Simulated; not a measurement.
**Single-point calculation, with input and output: Ti$_{2}$NiS$_{4}$**

- system: Ti$_{2}$NiS$_{4}$ (C2/m, 7 atoms in the cell)
- method: DFT PBE, scalar-relativistic, plane waves, PAW, spin-polarised

The structure derives from a Materials Project entry. Figures and captions count atoms from 1; the log counts them from 0 in places.

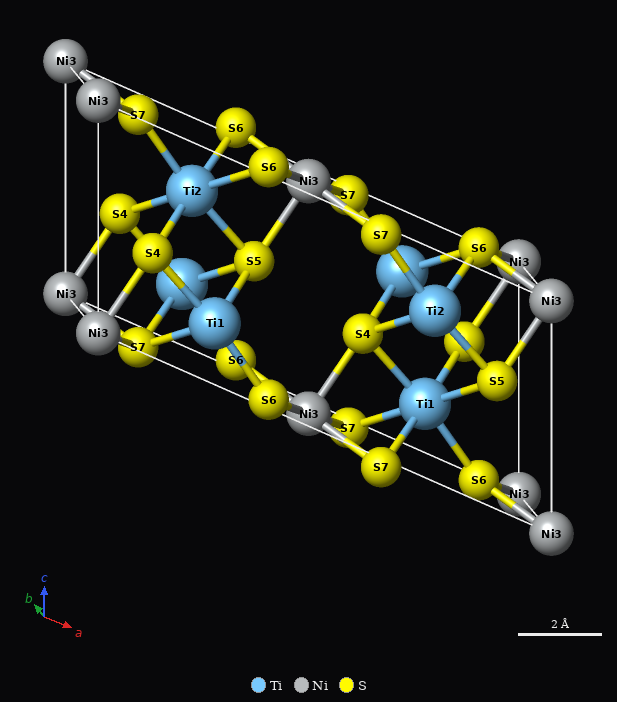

**Figure 1.** The structure as given in the input (ball-and-stick view of the cell 2 times as large as that of the calculation, set on its symmetry axes, seen slightly off an axis; atoms are numbered from 1 in the order of the input). An atom can appear more than once, as a periodic image.

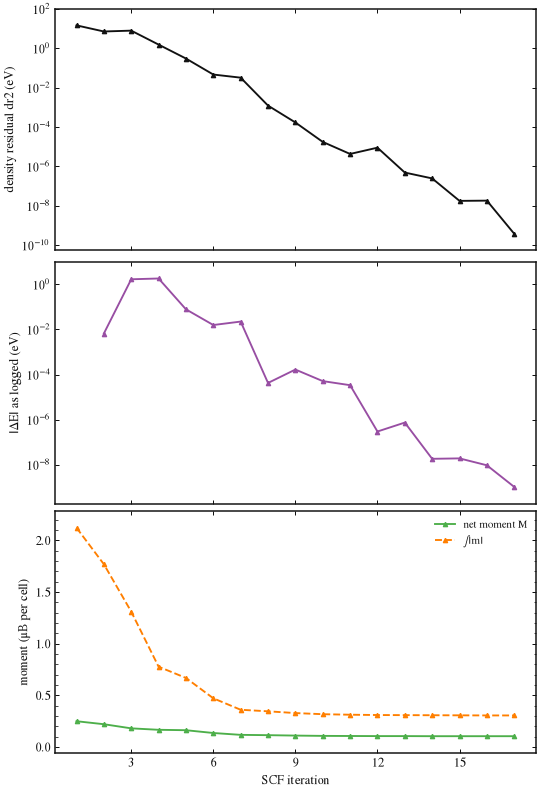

**Figure 2.** Convergence of the self-consistent field: density residual dr2, size of the energy change and magnetic moment against the SCF iteration. The residual comes down, with one marked jump up, by a factor of about 2, at step 12. The net moment goes from 0.2 to 0.1 μB per cell.

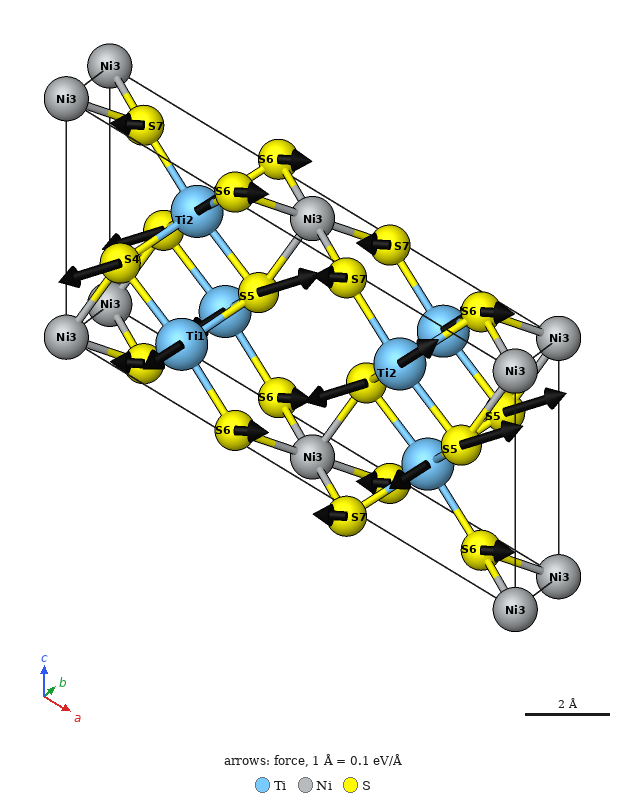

**Figure 3.** Forces on the atoms as black arrows (ball-and-stick view of the cell 2 times as large as that of the calculation, set on its symmetry axes, seen slightly off an axis; atoms are numbered from 1 in the order of the input). The largest act on S4, S5 (0.17 eV/Å); Ti1, Ti2 (0.12 eV/Å); S6, S7 (0.09 eV/Å). The geometry is not a stationary point of this energy.

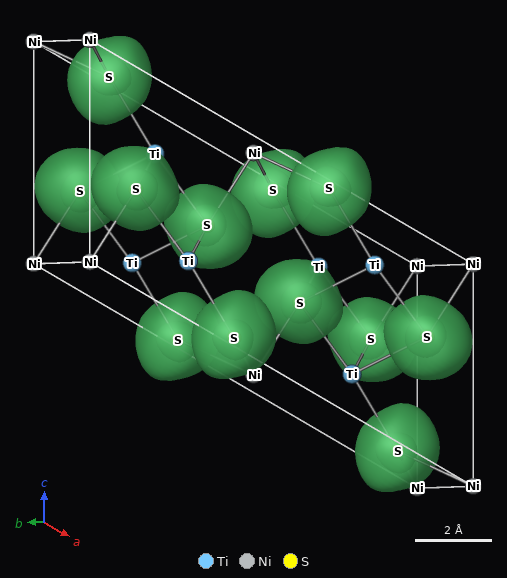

**Figure 4.** Isosurface of the ELF at 0.7 (green), seen at an oblique angle. Core shells and regions of very low density are left out. Sticks mark near contacts. The outline is the cell set on symmetry axes. Along the contacts the grid gives the following. Ni–S (2.36 Å): the ELF is about 0.45 at the midpoint. Ti–S (2.41 Å): the ELF is about 0.45 at the midpoint. The fields are those of the smooth PAW valence density.

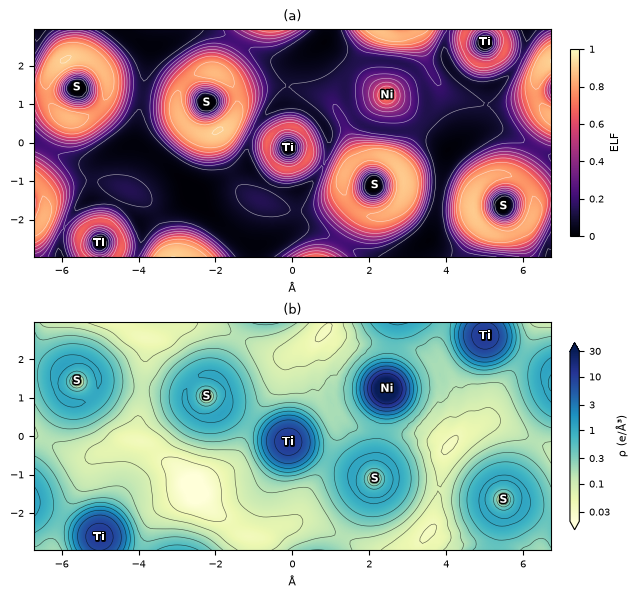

**Figure 5.** (a) electron localisation function; (b) valence charge density (pseudo) on the (010) plane of the conventional cell. The section cuts through Ti, Ni and S sites. Ni–S (2.36 Å): the density is about 0.48 e/Å³ at the midpoint; the ELF is about 0.45 at the midpoint. Ti–S (2.43 Å): ρ at the midpoint is about 0.45 e/Å³; the ELF is about 0.45 at the midpoint. Away from the nuclei the density in this plane falls to 0.02 e/Å³ at its lowest. The strong features right at Ti and Ni lie inside the PAW spheres (semicore, d or f shells) and say nothing about bonding.

The input and output of the run follow.

**Input**
```yaml
crystal:
  lattice:
    - [0.0, 3.41065457, 0.0]
    - [-2.7177459599, 0.0, 5.2352246359]
    - [6.3761542374, -1.705327285, 0.0]
  atoms:
    - { symbol: Ti, position: [0.25703151, 0.26365772, 0.51406302], spin: -1.0 }
    - { symbol: Ti, position: [0.7429685, 0.73634228, 0.485937], spin: -1.0 }
    - { symbol: Ni, position: [0.0, 0.0, 0.0], spin: 2.0 }
    - { symbol: S, position: [0.12006771, 0.44770412, 0.24013542] }
    - { symbol: S, position: [0.87993229, 0.55229588, 0.75986458] }
    - { symbol: S, position: [0.37589237, 0.03813736, 0.75178474] }
    - { symbol: S, position: [0.62410763, 0.96186264, 0.24821526] }
magnetization:
  spin_polarized: true
basis:
  ecutwfc: 420
  fft_grid_basis: typed
kpoints:
  mp_grid: { grid: [8, 6, 8] }
hamiltonian:
  xc: pbe
  pseudopotentials: { kind: paw }
scf:
  occupations: { method: gaussian, width: 0.05 }
output:
  forces: true
  stress: true
  eigenvalues: true
  bader: true
  write_density: true
  volumetric_format: npy
  populations: true
  elf: true
```

Command:
```bash
dft run input.yaml --threads 2 --pin off --max-ram 4096MiB --backend cpu --events-out ev --progress --plain --runs-dir out
```

**Output**
```
Engine: dft, aarch64-unknown-linux-gnu
Pseudopotentials: kind: paw
Pseudopotential: Ti, paw, valence charge 12, recommended cutoff 420 eV (normal), Ti.paw
Pseudopotential: Ni, paw, valence charge 18, recommended cutoff 420 eV (normal), Ni.paw
Pseudopotential: S, paw, valence charge 6, recommended cutoff 420 eV (normal), S.paw
Functional definition: PBE
  parameter kappa = 0.804
  parameter beta = 0.06672455060314922
  exchange = pbe_x(kappa = kappa, mu = beta*pi^2/3)
  correlation = pbe_c(beta = beta)
Crystal: 7 atoms, lattice volume = 113.850 Å³
Basis set: ecut = 420 eV, 2207 PW (Γ), exchange–correlation on 48×80×90 points (8 copies of the dense FFT grid, shifted against one another)
Bands: 42, of which v1, the nominal top of the filled ones, is band 33 counted from 1 (32 counted from 0)
Symmetry: 4 space group operations
Space group: C2/m (ITA 12), of the structure as read, at distance tolerance 4.8e-5 Å
Magnetic group: BNS 12.58 (UNI 65), of the structure as read, at distance tolerance 4.8e-5 Å
k-points: 114 of 384
Non-local potential: Ti, projectors of the file, l = 0: 3, l = 1: 2, l = 2: 3, l = 3: 1
Non-local potential: Ni, projectors of the file, l = 0: 3, l = 1: 2, l = 2: 3, l = 3: 1
Non-local potential: S, projectors of the file, l = 0: 2, l = 1: 2, l = 2: 2
PAW form: soft (Blöchl's): semilocal exchange-correlation on the pseudo side does not see the compensation charge
PAW one-centre angular grid: Ti, 590 points (default); XC on 64 Gauss nodes
PAW one-centre angular grid: Ni, 590 points (default); XC on 64 Gauss nodes
PAW one-centre angular grid: S, 110 points (default); XC on 64 Gauss nodes
Initial density: superposition of atomic densities (chi_scale 0.1, normalization cell, long waves kept (reshape's long-wave potential 0.06 eV rms))
Starting moments: Σ|m| = 4 μB on 3 of 7 sites
Starting magnetic order: compensated ferrimagnet; no operation exchanges its spin sublattices
Initial wavefunctions: pseudopotential atomic-orbital guess
Functional: x = pbe(κ = 0.804, μ = 0.2195149727645171), c = pbe(β = 0.06672455060314922)
SCF iter   1: F=—  HF=-14455.489620 eV  |F-HF|=—  |Δ(HF+E_count)|=         —  Δρ=6.36e-2 (↑6.36e-2 ↓3.83e-2)  dr2=1.46e1  dr2_m=1.78e0  M=0.248 μB ∫|m|=2.121 μB  β_m=0.30  ethr=3.10e-3  ⟨swp⟩=7.0  Hψ=38248  notcnv=0
Mixer restart at iter 1: flushing history
preconditioner: auto → Kerker (q_TF=auto, 2.491 Å⁻¹)  [metal: Δε(μ)=0.010 eV  Ē_g=6.845 eV  σ=0.050 eV  W_gap=0.11  n_scr=38 (ndim 8)  ℏωp=22.6 eV  f_vac=0.000  D(μ)=3.05/eV (n_scr^D=20)]
spin=Collinear: Kerker preconditioning applied to the charge; magnetization (m = ρ↑ − ρ↓) channel mixes plain (no charge-response kernel on spin).
SCF iter   2: F=—  HF=-14455.496223 eV  |F-HF|=—  |Δ(HF+E_count)|=   6.60e-3  Δρ=4.80e-2 (↑4.10e-2 ↓4.80e-2)  dr2=7.13e0  dr2_m=1.55e0  M=0.219 μB ∫|m|=1.768 μB  β_m=0.64  ethr=3.10e-3  ⟨swp⟩=3.0  Hψ=14554  notcnv=0  defer=671
SCF iter   3: F=—  HF=-14457.179499 eV  |F-HF|=—  |Δ(HF+E_count)|=    1.68e0  Δρ=5.75e-2 (↑5.75e-2 ↓4.08e-2)  dr2=7.88e0  dr2_m=8.15e-2  M=0.179 μB ∫|m|=1.309 μB  β_m=0.52  ethr=3.10e-3  ⟨swp⟩=3.5  Hψ=21726  notcnv=0  defer=674
SCF iter   4: F=—  HF=-14455.356213 eV  |F-HF|=—  |Δ(HF+E_count)|=    1.82e0  Δρ=2.69e-2 (↑1.12e-2 ↓2.69e-2)  dr2=1.54e0  dr2_m=7.32e-2  M=0.165 μB ∫|m|=0.776 μB  β_m=0.57  ethr=3.10e-3  ⟨swp⟩=3.1  Hψ=21358  notcnv=0  defer=669
SCF iter   5: F=—  HF=-14455.434308 eV  |F-HF|=—  |Δ(HF+E_count)|=   7.81e-2  Δρ=1.24e-2 (↑2.86e-3 ↓1.24e-2)  dr2=3.02e-1  dr2_m=3.73e-2  M=0.161 μB ∫|m|=0.667 μB  β_m=0.69  ethr=2.33e-3  ⟨swp⟩=2.0  Hψ=13822  notcnv=0  defer=669
SCF iter   6: F=—  HF=-14455.418655 eV  |F-HF|=—  |Δ(HF+E_count)|=   1.57e-2  Δρ=6.18e-3 (↑6.18e-3 ↓1.57e-3)  dr2=4.64e-2  dr2_m=7.01e-3  M=0.134 μB ∫|m|=0.470 μB  β_m=0.84  ethr=4.58e-4  ⟨swp⟩=3.1  Hψ=15880  notcnv=0  defer=669
SCF iter   7: F=—  HF=-14455.440954 eV  |F-HF|=—  |Δ(HF+E_count)|=   2.23e-2  Δρ=3.42e-3 (↑2.78e-3 ↓3.42e-3)  dr2=3.22e-2  dr2_m=1.80e-4  M=0.116 μB ∫|m|=0.359 μB  β_m=0.85  ethr=7.04e-5  ⟨swp⟩=2.3  Hψ=14452  notcnv=0  defer=670
SCF iter   8: F=—  HF=-14455.440996 eV  |F-HF|=—  |Δ(HF+E_count)|=   4.22e-5  Δρ=4.91e-4 (↑4.59e-4 ↓4.91e-4)  dr2=1.23e-3  dr2_m=8.61e-6  M=0.113 μB ∫|m|=0.344 μB  β_m=0.93  ethr=4.87e-5  ⟨swp⟩=2.0  Hψ=12381  notcnv=0  defer=670
SCF iter   9: F=—  HF=-14455.441162 eV  |F-HF|=—  |Δ(HF+E_count)|=   1.66e-4  Δρ=2.69e-4 (↑1.27e-4 ↓2.69e-4)  dr2=1.71e-4  dr2_m=1.76e-5  M=0.109 μB ∫|m|=0.327 μB  β_m=0.96  ethr=1.86e-6  ⟨swp⟩=2.0  Hψ=13291  notcnv=0  defer=670
SCF iter  10: F=—  HF=-14455.441213 eV  |F-HF|=—  |Δ(HF+E_count)|=   5.10e-5  Δρ=1.28e-4 (↑4.71e-5 ↓1.28e-4)  dr2=1.76e-5  dr2_m=6.02e-6  M=0.106 μB ∫|m|=0.316 μB  β_m=0.98  ethr=2.59e-7  ⟨swp⟩=2.0  Hψ=13254  notcnv=0  defer=670
SCF iter  11: F=—  HF=-14455.441246 eV  |F-HF|=—  |Δ(HF+E_count)|=   3.36e-5  Δρ=4.48e-5 (↑3.05e-5 ↓4.48e-5)  dr2=4.30e-6  dr2_m=1.14e-6  M=0.105 μB ∫|m|=0.311 μB  β_m=0.99  ethr=2.67e-8  ⟨swp⟩=2.0  Hψ=13353  notcnv=0  defer=670
SCF iter  12: F=—  HF=-14455.441247 eV  |F-HF|=—  |Δ(HF+E_count)|=   2.96e-7  Δρ=6.51e-5 (↑3.14e-5 ↓6.51e-5)  dr2=8.96e-6  dr2_m=3.23e-7  M=0.104 μB ∫|m|=0.308 μB  β_m=0.99  ethr=6.52e-9  ⟨swp⟩=2.1  Hψ=14932  notcnv=0  defer=670
SCF iter  13: F=—  HF=-14455.441247 eV  |F-HF|=—  |Δ(HF+E_count)|=   7.37e-7  Δρ=2.48e-5 (↑8.07e-6 ↓2.48e-5)  dr2=4.88e-7  dr2_m=2.06e-7  M=0.104 μB ∫|m|=0.307 μB  β_m=1.00  ethr=6.52e-9  ⟨swp⟩=2.0  Hψ=13462  notcnv=0  defer=670
SCF iter  14: F=—  HF=-14455.441247 eV  |F-HF|=—  |Δ(HF+E_count)|=   1.82e-8  Δρ=1.14e-5 (↑1.14e-5 ↓4.64e-6)  dr2=2.46e-7  dr2_m=2.51e-8  M=0.103 μB ∫|m|=0.306 μB  β_m=1.00  ethr=7.39e-10  ⟨swp⟩=2.0  Hψ=15623  notcnv=0  defer=670
SCF iter  15: F=—  HF=-14455.441247 eV  |F-HF|=—  |Δ(HF+E_count)|=   1.90e-8  Δρ=4.03e-6 (↑1.85e-6 ↓4.03e-6)  dr2=1.78e-8  dr2_m=5.81e-9  M=0.103 μB ∫|m|=0.305 μB  β_m=0.97  ethr=3.73e-10  ⟨swp⟩=2.0  Hψ=13495  notcnv=0  defer=670
SCF iter  16: F=—  HF=-14455.441247 eV  |F-HF|=—  |Δ(HF+E_count)|=   9.39e-9  Δρ=2.66e-6 (↑1.35e-6 ↓2.66e-6)  dr2=1.83e-8  dr2_m=5.12e-10  M=0.103 μB ∫|m|=0.304 μB  β_m=0.99  ethr=2.70e-11  ⟨swp⟩=2.0  Hψ=16330  notcnv=0  defer=670
SCF iter  17: F=-14455.441247 eV  HF=-14455.441247 eV  |F-HF|=7.28e-12  |Δ(HF+E_count)|=   1.03e-9  Δρ=2.58e-7 (↑2.25e-7 ↓2.58e-7)  dr2=3.79e-10  dr2_m=3.21e-12  M=0.103 μB ∫|m|=0.304 μB  ethr=2.70e-11  ⟨swp⟩=9.0  Hψ=34833  notcnv=0
SCF 1 converged in 17 iterations: F = -14455.441247 eV  dr2 = 3.79e-10
  greatest PAW one-centre occupation: 1.001 electrons in one spin orbital (limit 2), on the Ni atom at site 2 (counted from 0), in its partial waves of l = 1
SCF converged after 17 iterations
Magnetization: 0.1030 μB (33.0515 up, 32.9485 down)
Absolute magnetization: 0.3041 μB (∫|ρ↑−ρ↓|, with the PAW one-centre terms)
Spin contamination: 0.0147 ħ² per cell (⟨S²⟩ above its minimum at these occupations)
Per-site moments (μB) at R_I (Å): [(-0.03484762072793905, 0.9938026102388017), (-0.03484762072793898, 0.9938026102388017), (0.15164351772766424, 0.9754897295605052), (0.006554878128989042, 0.9754897295605052), (0.006554878128989031, 0.9754897295605052), (0.013874635866996082, 0.9927148011454834), (0.013874635866996065, 0.9927148011454833)]
Free energy (F): -14455.441247 eV
Harris-Foulkes:  -14455.441247 eV  (|F-HF|=7.28e-12)
Internal energy: -14455.439258 eV  (E = F + TS)
E sigma→0 (E₀):  -14455.440253 eV
Entropy (-TS):   -0.001989 eV (-0.284 meV/atom)
Fermi energy:    10.811492 eV
--- Per-component energies (eV) ---
  E_band       = -728.876757
  E_kinetic    = 1259.588824
  E_local      = -7614.035810  (includes V_loc(G=0)·N_el)
  E_nonlocal   = 769.962876
  E_hartree    = 3228.921915
  E_xc         = -670.817723
  E_vxc        = -706.793629  (∫ρ·V_xc dr)
  E_paw        = -6130.853233  (= ΣΔE_a)
  E_vpaw       = -895.443261  (= ΣTr[D̂ρ^β])
  E_aug_tail   = 0.000780  (compensation charges beyond the density's cutoff)
  E_ewald      = -5298.206887
  E_smearing   = -0.001989  (= −TS)
  E_closure    = -0.000000  (closes the sum)
  Σ components = -14455.441247   (vs F -14455.441247, Δ=0.00e0)
--- Forces (eV/Å), atoms counted from 1 ---
  atom   1  Ti    -0.05578217     0.00000000    -0.10725797
  atom   2  Ti     0.05578217    -0.00000000     0.10725797
  atom   3  Ni     0.00000000     0.00000000     0.00000000
  atom   4  S     -0.11168372     0.00000000    -0.12511417
  atom   5  S      0.11168372    -0.00000000     0.12511417
  atom   6  S      0.07624178     0.00000000     0.04102494
  atom   7  S     -0.07624178    -0.00000000    -0.04102494
  max |Σ_I F_I| component: 0.00e0 eV/Å
--- Stress (GPa, compression-positive) ---
       -0.250137      -0.000000       0.238679
       -0.000000      -0.593761       0.000000
        0.238679       0.000000      -0.626538
  P = ⅓ Tr σ = -0.4901 GPa (-4.901 kbar)
--- Band table (eV; the first three rows and the last of 228) ---
  k-point 0 ↑: bands = ["-92.3992", "-52.9265", "-52.7811", "-52.7481", "-46.8163", "-46.8036", "-23.1640", "-23.0837", "-23.0617", "-23.0541", "-23.0305", "-23.0273", "-4.1022", "-2.4437", "-2.2130", "-2.0130", "3.7155", "4.4486", "5.0702", "6.6434", "6.7660", "6.9402", "7.1613", "7.8458", "7.9145", "8.5942", "9.2003", "9.2413", "9.6630", "9.8257", "9.8363", "10.1667", "10.2308", "10.3987", "11.2360", "11.4203", "11.7161", "12.2276", "12.5762", "13.3539", "13.8305", "13.9071"]
  k-point 1 ↑: bands = ["-92.3992", "-52.9265", "-52.7811", "-52.7481", "-46.8163", "-46.8036", "-23.1640", "-23.0838", "-23.0617", "-23.0540", "-23.0305", "-23.0273", "-4.0522", "-2.4911", "-2.2539", "-2.0265", "3.8654", "4.4484", "5.1921", "6.6571", "6.7624", "6.8962", "7.2047", "7.7891", "7.9296", "8.4783", "9.0830", "9.0857", "9.5158", "9.6138", "9.7510", "10.1769", "10.3921", "10.6358", "11.2177", "11.4062", "11.7602", "12.2301", "12.5940", "13.4592", "13.8147", "13.9186"]
  k-point 2 ↑: bands = ["-92.3992", "-52.9265", "-52.7811", "-52.7481", "-46.8163", "-46.8036", "-23.1640", "-23.0840", "-23.0617", "-23.0539", "-23.0305", "-23.0273", "-3.9054", "-2.6958", "-2.2746", "-2.0666", "4.1671", "4.5867", "5.5078", "6.6540", "6.7577", "6.7874", "7.3189", "7.6488", "7.9717", "8.0389", "8.7652", "8.7976", "9.2126", "9.3869", "9.6117", "10.3330", "10.6663", "10.9038", "11.1725", "11.3920", "11.7809", "12.2349", "12.6267", "13.6922", "13.7896", "13.9811"]
  k-point 113 ↓: bands = ["-92.2115", "-52.7494", "-52.6052", "-52.5552", "-46.8425", "-46.8425", "-23.2032", "-23.2032", "-23.1063", "-23.1062", "-23.0854", "-23.0852", "-2.4288", "-2.2761", "-2.0890", "-2.0430", "3.9437", "4.4569", "5.1827", "5.3352", "6.6403", "6.6542", "6.7943", "6.9212", "7.4886", "7.5978", "8.0815", "8.3563", "8.9253", "9.3768", "9.5982", "9.9851", "10.2788", "11.0645", "11.2683", "12.1723", "12.1865", "12.5205", "12.5352", "13.6878", "13.9007", "13.9553"]
--- Löwdin populations: 7 sites ---
  site symbol       q [e]    m [muB]
     0     Ti     11.3499    -0.0508
     1     Ti     11.3499    -0.0508
     2     Ni     17.3872     0.1435
     3      S      6.3322     0.0111
     4      S      6.3322     0.0111
     5      S      6.3685     0.0225
     6      S      6.3685     0.0225
  spilling = 0.007748 (of n_electrons = 66.000000)
--- Bader charges: 7 sites ---
  site symbol  charge [e]  shift [e]    m [muB]
     0     Ti      1.6375     0.0007    -0.0402
     1     Ti      1.6375     0.0007    -0.0402
     2     Ni      0.5527     0.0037     0.1497
     3      S     -0.9429     0.0010     0.0038
     4      S     -0.9428     0.0010     0.0038
     5      S     -0.9710     0.0016     0.0130
     6      S     -0.9710     0.0016     0.0130
  estimated error of the sums over rays = 7.5e-4 e
```

**Key numbers**

- outcome: converged
- space group (tolerance 0.01 Å): C2/m (12)
- electrons treated: 66
- free energy: −14455.4412 eV
- Fermi energy: 10.811 eV
- gap on the k-point mesh: none (metallic)
- net moment of the cell: 0.10 μB
- integrated absolute moment: 0.30 μB
- pressure: −0.49 GPa
- largest force (length of the vector): 0.168 eV/Å
- hardware: 2 threads of Arm Neoverse N1, 98 GiB of memory available, shared host
- wall time: 3 min (CPU time 5.9 min)
- peak memory: 0.94 GiB
